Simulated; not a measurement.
A series of calculations on BiBrO

**1. Relaxation**

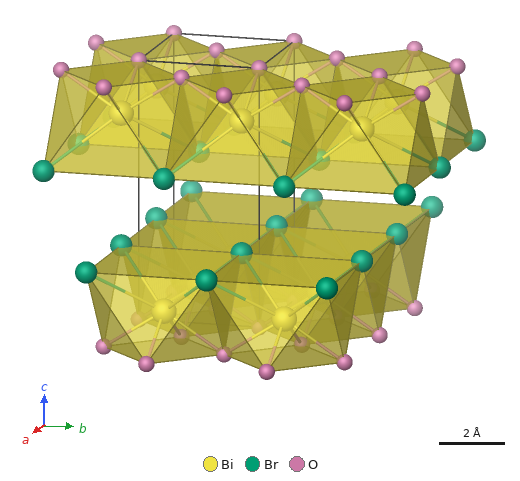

Starting structure of solid BiBrO (set up in P4/nmm). The picture is a polyhedral view of the cell of the calculation, repeated 2 × 2 × 1 with one cell outlined, seen slightly off an axis.

Case: volume × 0.97, shape and atoms relaxed.

Method: DFT PBEsol, scalar-relativistic, plane waves, PAW.

The input:
```yaml
crystal:
  lattice:
    - [3.8665267719, 0.0, 0.0]
    - [0.0, 3.8665267719, 0.0]
    - [0.0, 0.0, 8.1974611427]
  atoms:
    - { symbol: Bi, position: [0.0, 0.5, 0.1513860831] }
    - { symbol: Bi, position: [0.5, 0.0, 0.8486139169] }
    - { symbol: Br, position: [0.0, 0.5, 0.6621620516] }
    - { symbol: Br, position: [0.5, 0.0, 0.3378379484] }
    - { symbol: O, position: [0.0, 0.0, 0.0] }
    - { symbol: O, position: [0.5, 0.5, 0.0] }
basis:
  ecutwfc: 420
kpoints:
  mp_grid: { grid: [8, 8, 4] }
hamiltonian:
  xc: pbesol
scf:
  occupations: { method: gaussian, width: 0.02 }
output:
  forces: true
  stress: true
  eigenvalues: true
relax:
  adjacent_minimum: "off"
  f_tol: 0.01
  max_steps: 30
  cell: { stress_tol: 0.1, fix: [volume] }
```

Run as
```bash
dft run input.yaml --threads 2 --pin off --max-ram 5120MiB --backend cpu --events-out ev --progress --plain --runs-dir out
```

> What does the optimiser find from here?

The largest moves relative to the cell, 0.057 Å, are those of Br3 and Br4. Br4 goes along +c. Largest moves by element: Br 0.057 Å, Bi 0.035 Å. O stays in place. The drawn cell changes at constant volume: a = b 3.867 → 3.903 Å (+0.9 %), c 8.197 → 8.045 Å (−1.9 %). Among the contacts that change: Bi1–O5 2.297 → 2.319 Å, Bi1–Br4 3.132 → 3.152 Å. The space group stays P4/nmm (No. 129). After 3 accepted moves (4 points after the start) the energy has fallen by 25.6 meV per cell of the calculation. Largest force component: 0.37 eV/Å at the start, 0.0095 eV/Å at the end. Pressure: 2.88 GPa at the start and 0.72 GPa at the end. At 1 point the geometry stayed and the basis and grid were re-selected for the new cell (energy shift of 0.5 meV per cell of the calculation at most each time).

After the run, drawn alike:

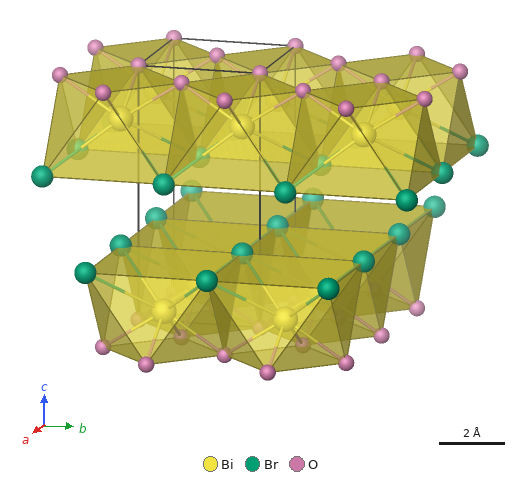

Limits of the set-up: layers or molecules are held without a dispersion correction, so any spacing between them is unreliable.

**2. Relaxation**

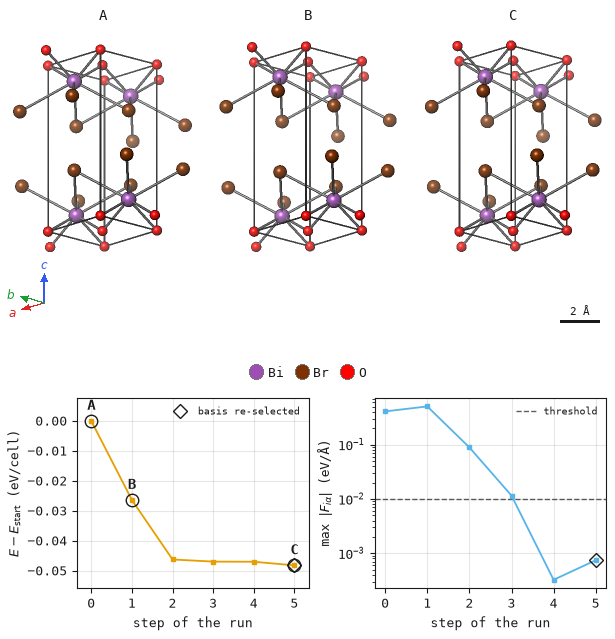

Frames of a relaxation of crystalline BiBrO (set up in P4/nmm), marked on the history of the run. Style: ball-and-stick. Shown: the cell of the calculation, from a free direction.

Case: volume × 1.10, shape and atoms relaxed.

Theory: DFT PBEsol, scalar-relativistic, plane waves, PAW.

Input file:
```yaml
crystal:
  lattice:
    - [3.954165446, 0.0, 0.0]
    - [0.0, 3.954165446, 0.0]
    - [0.0, 0.0, 8.8885861794]
  atoms:
    - { symbol: Bi, position: [0.0, 0.5, 0.142991449] }
    - { symbol: Bi, position: [0.5, 0.0, 0.857008551] }
    - { symbol: Br, position: [0.0, 0.5, 0.6786754383] }
    - { symbol: Br, position: [0.5, 0.0, 0.3213245617] }
    - { symbol: O, position: [0.0, 0.0, 0.0] }
    - { symbol: O, position: [0.5, 0.5, 0.0] }
basis:
  ecutwfc: 420
kpoints:
  mp_grid: { grid: [8, 8, 4] }
hamiltonian:
  xc: pbesol
scf:
  occupations: { method: gaussian, width: 0.02 }
output:
  forces: true
  stress: true
  eigenvalues: true
relax:
  adjacent_minimum: "off"
  f_tol: 0.01
  max_steps: 30
  cell: { stress_tol: 0.1, fix: [volume] }
```

Command:
```bash
dft run input.yaml --threads 2 --pin off --max-ram 5120MiB --backend cpu --events-out ev --progress --plain --runs-dir out
```

**Describe the path.**

Over 4 accepted moves (5 points after the start) the energy falls by 48.2 meV per cell of the calculation. Largest force component: 0.41 eV/Å at the start, 0.00074 eV/Å at the end. The pressure goes from −3.23 to −0.43 GPa. At 1 point the geometry stayed and the basis and grid were re-selected for the new cell (energy shift of 1.2 meV per cell of the calculation at most each time). The largest moves relative to the cell, 0.11 Å, are those of Br3 and Br4. Br3 goes along +c. By element the largest moves are Br 0.11 Å, Bi 0.05 Å. O stays in place. The drawn cell changes at constant volume: a = b 3.954 → 3.903 Å (−1.3 %), c 8.889 → 9.123 Å (+2.6 %). Some distances before and after: Bi1–Br4 3.214 → 3.174 Å, Bi1–O5 2.350 → 2.321 Å. The space group stays P4/nmm (No. 129). From step 0 to 1: Br atoms move most (0.14 Å), energy −26.4 meV per cell of the calculation. From step 1 to 5: Br atoms move most (0.04 Å), energy −21.8 meV per cell of the calculation.

Limits of the set-up: layers or molecules are held without a dispersion correction, so any spacing between them is unreliable.

**3. A change**

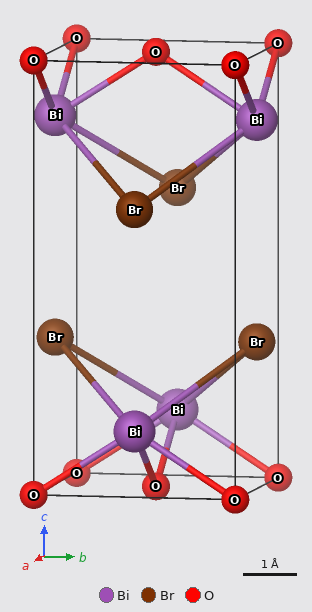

Reference structure: a crystal of BiBrO (set up in P4/nmm). A ball-and-stick model of the cell of the calculation, seen slightly off an axis.

Theory: DFT PBEsol, scalar-relativistic, plane waves, PAW. Set-up: plane-wave cutoff 420 eV; k-point mesh 8 × 8 × 4; occupations gaussian; smearing width 0.02 eV; no spin polarisation.

Now this is done to it. The volume is changed by −6.0 %. The cell's shape and the atoms are relaxed at that volume.

### Predict the response.

Energy change: +5.7 meV per atom. Pressure: 0.0 GPa before, 1.7 GPa after. The volume changes by −6.0 %, with a = b 3.906 → 3.900 Å (−0.2 %), c 8.281 → 7.808 Å (−5.7 %). The largest moves relative to the cell, 0.11 Å, are those of Br atoms. Largest moves by element: Br 0.11 Å, Bi 0.07 Å. O stays in place. Some distances before and after: Bi–Br 3.164 → 3.137 Å, Bi–O 2.321 → 2.316 Å. The space group stays P4/nmm (No. 129).

Drawn alike, the variant:

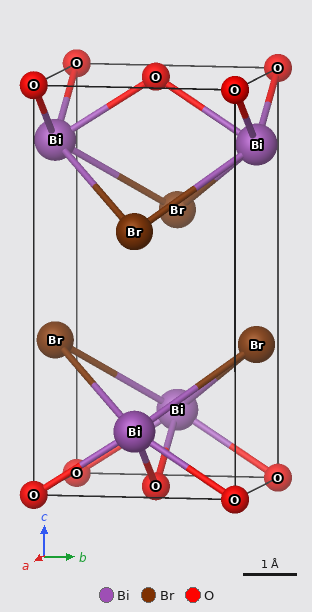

Limits of the set-up: layers or molecules are held without a dispersion correction, so any spacing between them is unreliable.

Wall time of the runs with 6 atoms in the input: PBEsol fixed-volume relaxation (3 runs), 44 to 69 s each; PBEsol cell relaxation, 94 s. They ran on 2 threads of Intel Xeon Platinum 8259CL (Skylake/Cascade Lake) or Intel Xeon at 2.5 GHz (Skylake/Cascade Lake). The times give a sense of scale, and aren't a controlled comparison. The hosts were shared, and the program was a development build.
